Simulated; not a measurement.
Given this structure:

```yaml
crystal:
  lattice:
    - [6.02661, 0.00000, 0.00000]
    - [0.00000, 6.02661, 0.00000]
    - [0.00000, 0.00000, 6.02661]
  atoms:
    - { symbol: In, position: [0.00000, 0.00000, 0.00000] }
    - { symbol: As, position: [0.25000, 0.25000, 0.25000] }
    - { symbol: In, position: [0.00000, 0.50000, 0.50000] }
    - { symbol: As, position: [0.25000, 0.75000, 0.75000] }
    - { symbol: In, position: [0.50000, 0.00000, 0.50000] }
    - { symbol: As, position: [0.75000, 0.25000, 0.75000] }
    - { symbol: In, position: [0.50000, 0.50000, 0.00000] }
    - { symbol: As, position: [0.75000, 0.75000, 0.25000] }
```

Q: Summarise the structure in words.

A: Its composition is InAs. The symmetry is that of F-43m (No. 216), on a face-centred cubic lattice. It belongs to the family called zinc blende (sphalerite type). In the cell are 4 In, 4 As, which makes 4 formula units. Each In atom has four As in a tetrahedral arrangement at 2.61 Å around it. Each As atom has four In in a tetrahedral arrangement at 2.61 Å around it. The bonds build a three-dimensional framework.

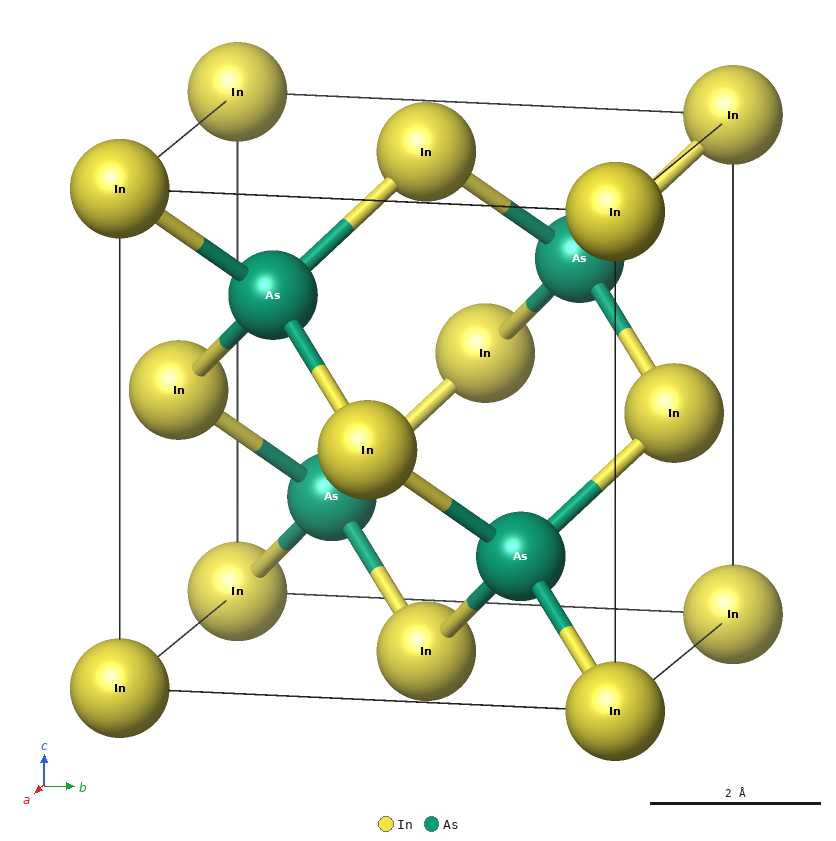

The crystal in a ball-and-stick representation, seen slightly off an axis. The lines enclose the conventional unit cell; boundary atoms appear with their images. Colours: indium yellow, arsenic teal.

Origin of the cell: a structure as deposited in the Crystallography Open Database. The final geometry of a relaxation with DFT LDA, scalar-relativistic, plane waves, PAW is shown.

A run of the LDA cell relaxation behind this (2 atoms in its input) took 42 s of wall time on one thread of AMD EPYC (Zen 3), with a peak memory of 0.42 GiB. Command: `dft run input.yaml --threads 1 --pin off --max-ram 3072MiB --backend cpu --events-out ev --progress --plain --runs-dir out`. The host was shared, and the program was a development build.
